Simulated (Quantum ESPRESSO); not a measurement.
System: TiMo (space group Cmmm).

How it was computed, with Quantum ESPRESSO 7.5: plane-wave DFT, no spin polarisation; energies at scaled volumes of the given cell, shape and fractions fixed, counted from the fit's minimum, third-order Birch-Murnaghan fit. All runs: no spin polarisation.

k mesh 10×10×6; occupations Fermi–Dirac; smearing width 0.05 eV.

Settings that differ: PBEsol: density cutoff 4900 eV, wave cutoff 612 eV, potentials GBRV-1.5-PBEsol; PBE: density cutoff 5990 eV, wave cutoff 816 eV, potentials SSSP-1.3-efficiency-PBE.

Describe the result: the energy against volume, with one curve for each functional. The cases: PBEsol; PBE.

The fitted equilibrium volumes, smallest first, are PBEsol 15.384, PBE 15.949 Å³/atom. The fitted bulk moduli, smallest first, are PBE 174.8, PBEsol 188.1 GPa.

PBEsol:
| volume (Å³/atom) | energy (meV/atom) |
| --- | --- |
| 15.03 | 4.98 |
| 15.35 | 0.05 |
| 15.67 | 3.01 |
| 15.99 | 13.11 |
| 16.31 | 29.69 |
| 16.63 | 52.13 |
| 16.95 | 79.86 |

PBE:
| volume (Å³/atom) | energy (meV/atom) |
| --- | --- |
| 15.03 | 31.74 |
| 15.35 | 13.05 |
| 15.67 | 2.74 |
| 15.99 | 0.06 |
| 16.31 | 4.28 |
| 16.63 | 14.79 |
| 16.95 | 31.01 |

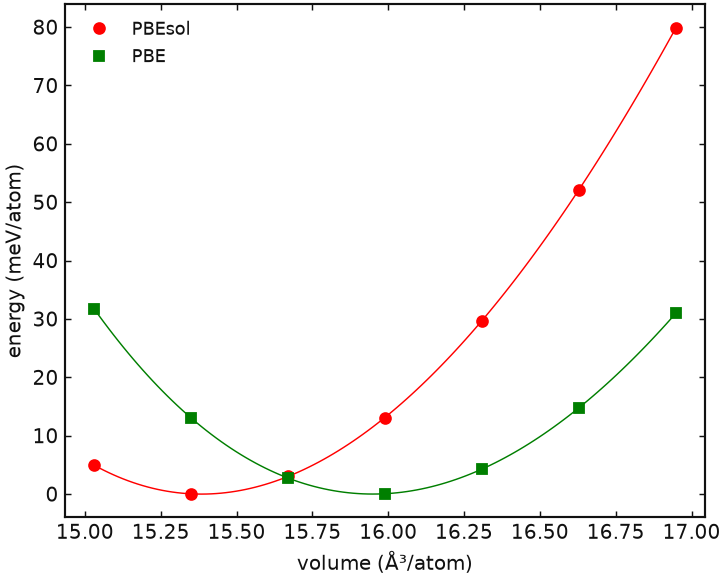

Note: the atomic fractions, and in a volume scan the shape, are frozen while scaling, which makes layered, chain and framework solids too stiff.

Wall times with 2 atoms in the input: PBEsol single point (7 runs), 27 to 37 s each on 2 MPI ranks; PBE single point (7 runs), 68 s to 2.7 min each on one thread; PBEsol equation of state, 3.6 min on 2 MPI ranks; PBE equation of state, 12 min on one thread. They ran on AMD EPYC 7R43 (Zen 3) or Arm Neoverse V1. Launch command of the longest: `OMP_NUM_THREADS=1 pw.x -in pw.in > pw.out`. This isn't a like-for-like benchmark. The hosts were shared with other jobs.
